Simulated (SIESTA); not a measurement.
# A series of single points on HfN

System: HfN (P6₃/mmc, 4 atoms in the cell).
Method: Kohn-Sham DFT of a periodic cell, PBEsol, PseudoDojo 0.4 standard, converted to PSML, no spin polarisation (SIESTA 5.4.2).

The 7 runs differ only in the geometry, by an even scaling of the cell at fixed fractional positions. The structure derives from a Materials Project entry.

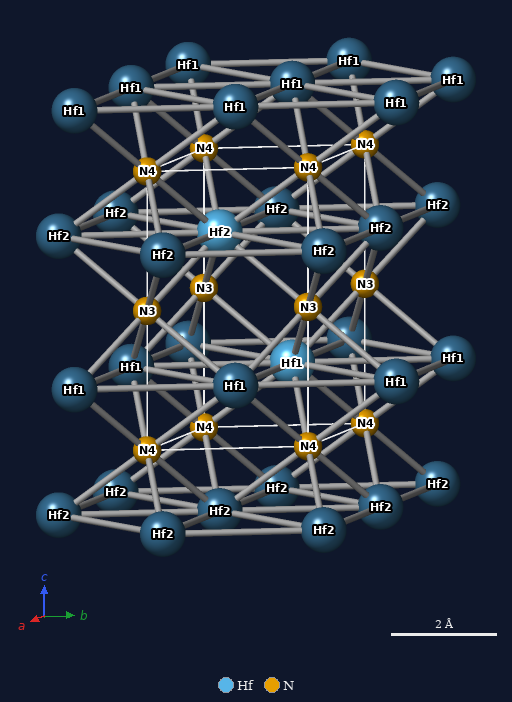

Figure 1. The structure of run 4 (ball-and-stick view of the cell of the calculation, seen slightly off an axis; neighbours outside the cell are drawn fainter; atoms are numbered from 1 in the order of the input). An atom can appear more than once, as a periodic image.

### Input of run 4
```
SystemName                      HfN
SystemLabel                     HfN
NumberOfSpecies                 2
NumberOfAtoms                   4
%block ChemicalSpeciesLabel
  1  72 Hf
  2   7 N
%endblock ChemicalSpeciesLabel

LatticeConstant                 1.0 Ang
%block LatticeVectors
     3.1339080219     0.0000000000     0.0000000000
    -1.5669540110     2.7140439601     0.0000000000
     0.0000000000     0.0000000000     5.4167677200
%endblock LatticeVectors
AtomicCoordinatesFormat         Fractional
%block AtomicCoordinatesAndAtomicSpecies
     0.3333333333     0.6666666667     0.2500000000  1  Hf
     0.6666666667     0.3333333333     0.7500000000  1  Hf
     0.0000000000     0.0000000000     0.5000000000  2  N
     0.0000000000     0.0000000000     0.0000000000  2  N
%endblock AtomicCoordinatesAndAtomicSpecies

%block kgrid.MonkhorstPack
   10   0   0  0.0
    0  10   0  0.0
    0   0   5  0.0
%endblock kgrid.MonkhorstPack
XC.Functional                   GGA
XC.Authors                      PBEsol
PAO.BasisSize                   DZP
PAO.EnergyShift                 0.003 Ry
Mesh.Cutoff                     800 Ry
OccupationFunction              FD
ElectronicTemperature           0.05 eV
MaxSCFIterations                120
SCF.MustConverge                false
SCF.Mixer.Method                Pulay
SCF.Mixer.Weight                0.25
SCF.Mixer.History               8
SCF.DM.Tolerance                5.0e-05
SCF.H.Tolerance                 1.0e-03 eV
WriteForces                     true
Charge.Mulliken                 end
%block PAO.Basis
  Hf 5
  n=5 0 2
    3.241 0.000
  n=6 0 2
    8.114 0.000
  n=5 1 2
    3.929 0.000
  n=6 1 1
    8.114
  n=5 2 2
    7.842 0.000
%endblock PAO.Basis
```

Command:
```bash
siesta HfN.fdf > HfN.out 2>&1
```

Lattice vectors (Å) and fractional positions of run 4:
```
   3.133908    0.000000    0.000000
  -1.566954    2.714044    0.000000
   0.000000    0.000000    5.416768
Hf  0.333333  0.666667  0.250000
Hf  0.666667  0.333333  0.750000
N   0.000000  0.000000  0.500000
N   0.000000  0.000000  0.000000
```

Run 5 differs from it as follows:
```diff
-     3.1339080219     0.0000000000     0.0000000000
-    -1.5669540110     2.7140439601     0.0000000000
-     0.0000000000     0.0000000000     5.4167677200
+     3.1546629845     0.0000000000     0.0000000000
+    -1.5773314923     2.7320182850     0.0000000000
+     0.0000000000     0.0000000000     5.4526413994
```

### Results, with one run withheld

```csv
run,volume per atom (Å³),"free energy per atom, from the lowest run given (meV)",pressure (GPa)
1,10.827,44.00,20.65
2,11.057,19.67,13.37
3,11.288,5.30,6.82
4,11.518,0.00,0.67
5,11.749,?,?
6,11.979,13.41,−9.58
7,12.209,30.42,−13.99
```

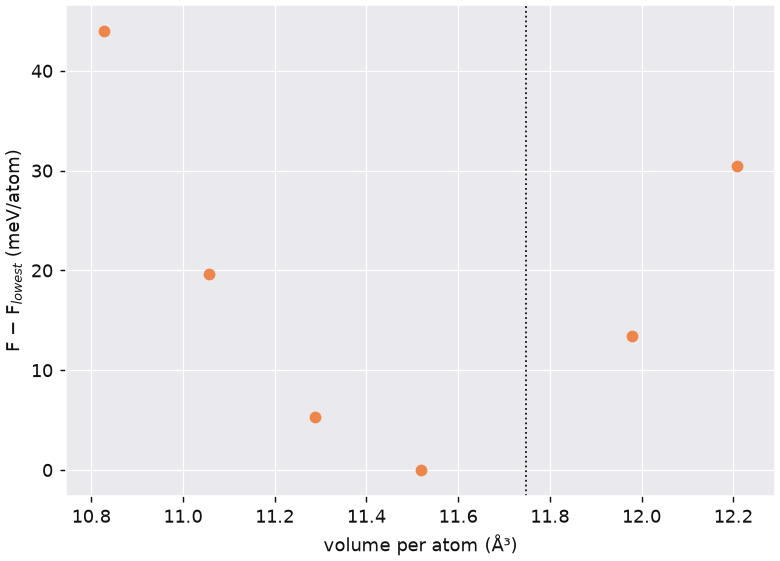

Figure 2. Free energy per atom of the runs given; the dotted line marks run 5.

What should run 5 give?

A cubic polynomial in V^(−2/3) (the Birch–Murnaghan form), fitted to the 6 runs given, misses them by at most 0.04 meV per atom. With x = V^(−2/3) − 0.19670 Å⁻², it reads F = 0.521 + 1139 x + 5.9746e+05 x² + 77976 x³ (meV per atom). At run 5 it gives 3.01 meV per atom, and the run itself gives 3.01. The slope of the fit gives a pressure −dF/dV of −4.73 GPa there, and the run prints −4.75 GPa. The fit has its minimum at 11.547 Å³ per atom, where V d²F/dV² gives 282 GPa. Cell shape and fractional positions are held, so this is the stiffness under even scaling; the relaxed bulk modulus wasn't computed.

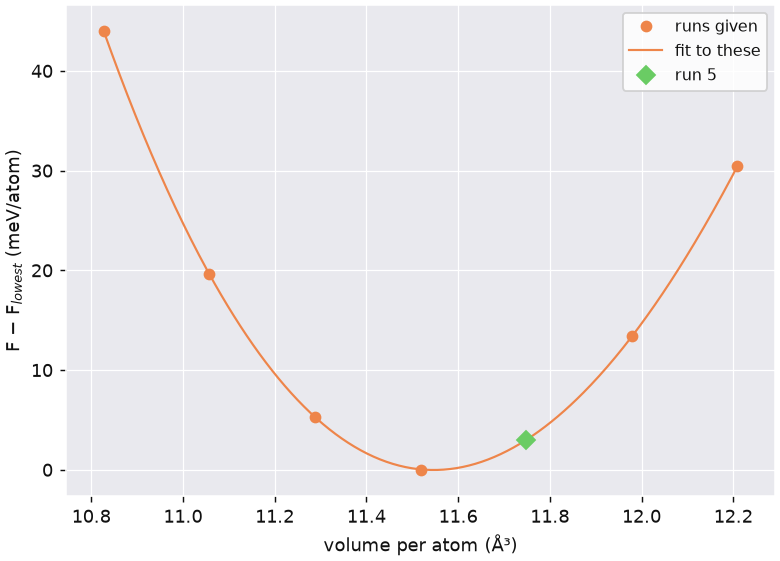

Figure 3. The fit and the withheld run.

### Some lines of the output (run 5)
```
[...]
outcell: Cell volume (Ang**3)        :     46.9941
stepf: Fermi-Dirac step function
siesta: Etot    =     -3628.234166
siesta: FreeEng =     -3628.246813
        iscf     Eharris(eV)        E_KS(eV)     FreeEng(eV)     dDmax    Ef(eV) dHmax(eV)
siesta: E_KS(eV) =            -3637.4218
siesta: E_KS - E_eggbox =     -3637.4218
siesta: Etot    =     -3637.421818
siesta: FreeEng =     -3637.433990
siesta:         Fermi =      -4.645436
siesta: Cell volume =         46.994119 Ang**3
    Orbital volume contribution        =           3.859379 eV
```

Notes: Points of doubt noted for this run: mulliken charges mean little with such far-reaching orbitals. Spin–orbit coupling is left out, which matters for Hf. With a small basis of atomic orbitals these values can differ much from converged plane-wave results.

Run times: 7 timed runs behind this (PBEsol single point; inputs of 4 atoms) took 1.9 to 2.4 min of wall time each (median 2.2 min), on one thread of Arm Neoverse V1. The hosts were shared with other jobs.
